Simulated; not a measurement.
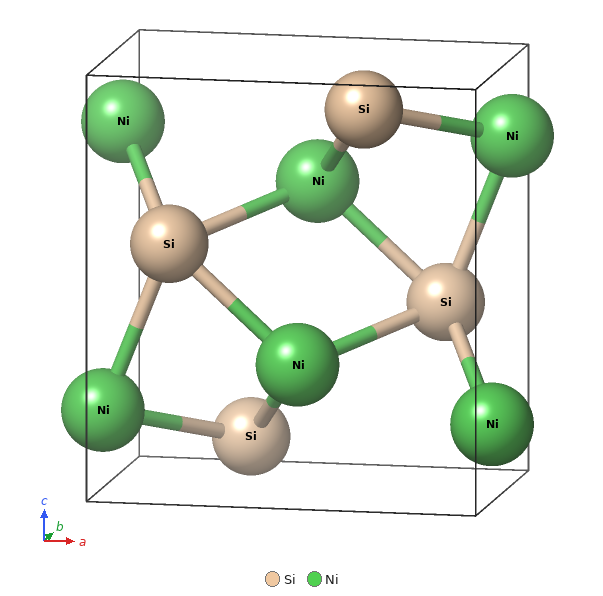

The crystal in a ball-and-stick representation, seen slightly off an axis. Lines trace the edges of the conventional unit cell.

Cell constants: a = 5.154 Å, b = 3.375 Å, c = 5.620 Å, α = 90.00°, β = 90.00°, γ = 90.00°.

Sticks mark Ni–Si up to 2.88 Å (cut-off distances).

Determine the stoichiometry.

SiNi. The cell holds 4 Si, 4 Ni, counting shared atoms by their share.

Space group?

Pnma (No. 62), with Si on 4c and Ni on 4c.

Describe the connectivity.

The bonds build a three-dimensional framework.

Its origin is a measured structure from the Crystallography Open Database. Earlier steps of the study, as a rule a relaxation of our own, may have changed the cell and positions, so they can lie some per cent off the listed ones. A calculation with the program used it as input.

Timing: a run of the PBE single point behind this (8 atoms in its input) needed 1.7 min of wall time on 2 threads of Intel Xeon Platinum 8488C (Sapphire Rapids), with a peak memory of 1.2 GiB. The host was shared with other jobs. The program was a development build.
